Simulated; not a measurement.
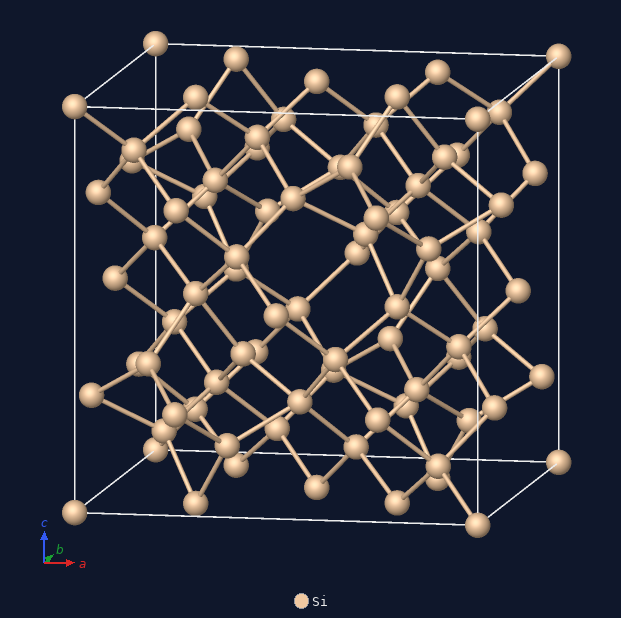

Shown here is a ball-and-stick view of the crystal, taken slightly off an axis. The wireframe shows the conventional unit cell.

Lattice: a = 10.887 Å, b = 10.887 Å, c = 10.887 Å, α = 90.00°, β = 90.00°, γ = 90.00°.

Pairs joined by sticks: Si–Si up to 2.58 Å (cut-off distances).

The composition is Si.

What kind of lattice is this?

Answer. Face-centred cubic.

What kind of network do the bonds form?

Answer. The bonds build a three-dimensional framework.

The model was built from a structure listed in the Materials Project, repeated into a supercell with a point defect put in. The atoms were relaxed in a fixed cell with DFT r2SCAN, scalar-relativistic, plane waves, PAW.

The r2SCAN relaxation behind this (15 atoms in its input) took 83 s on 8 threads of Intel Xeon at 2.5 GHz (Skylake/Cascade Lake), with a peak memory of 1 GiB. The host was shared, so the time is rough. The program was a development build.
